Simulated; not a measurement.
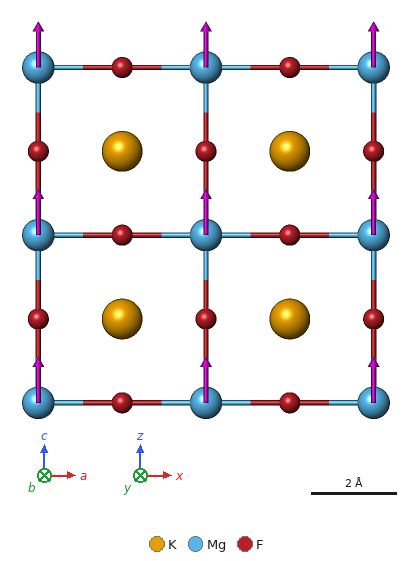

Energy scan for crystalline KMgF₃ (Pm-3m), in which the whole Mg sublattice is shifted rigidly, along Cartesian [0 0 1], all else fixed. The picture shows the reference cell. The purple arrows give the direction of positive displacement. Style: ball-and-stick. Shown: the cell of the calculation, repeated 2 × 2 × 2 with one cell outlined, along the b axis.

These are results of DFT PBE, scalar-relativistic, plane waves, PAW, not measurements. Settings: plane-wave cutoff 420 eV; k-point mesh 6 × 6 × 6; occupations gaussian; smearing width 0.05 eV; no spin polarisation. Energies (free energies at the smearing named) are counted from the cell as listed in its source, which wasn't relaxed.

```xyz
5
Lattice="3.9859 0.0000 0.0000 0.0000 3.9859 0.0000 0.0000 0.0000 3.9859" Properties=species:S:1:pos:R:3 pbc="T T T"
K     1.9929    1.9929    1.9929
Mg    0.0000    0.0000    0.0000
F     1.9929    0.0000    0.0000
F     0.0000    1.9929    0.0000
F     0.0000    0.0000    1.9929
```

**What energies does the calculation give (the displacement: −0.1000, −0.0750, −0.0500, −0.0250, 0.0000, 0.0125, 0.0250, 0.0375, 0.0500, 0.0625, 0.0750, 0.0875, 0.1000 Å)?**

```csv
displacement (Å),ΔE (meV/cell)
−0.1000,48.6
−0.0750,26.9
−0.0500,11.9
−0.0250,2.9
0.0000,0.0
0.0125,0.7
0.0250,2.9
0.0375,6.6
0.0500,11.9
0.0625,18.6
0.0750,26.9
0.0875,36.9
0.1000,48.6
```

Points that are alike by symmetry were computed once.

The lowest computed point lies at the displacement 0.00 Å (0.0 meV/cell). The end points stand at 48.6 meV/cell (−0.10 Å) and 48.6 meV/cell (0.10 Å). The curvature at zero is about 9.4 eV/Å² per cell. The well is symmetric. At the highest point the shortest interatomic distance is 1.89 Å, against 1.99 Å in the reference. The distortion takes the space group from Pm-3m to P4mm.

Run times: 8 of the runs behind this (PBE single point; inputs of 5 atoms) took 1.6 to 8.2 s of wall time each (median 5.6 s), on one thread of Arm Neoverse V1 or Arm Neoverse V2. Launch command: `dft run input.yaml --threads 1 --pin off --max-ram 2560MiB --backend cpu --events-out ev --progress --plain --runs-dir out`. The hosts were shared, so the times are rough. The program was a development build.
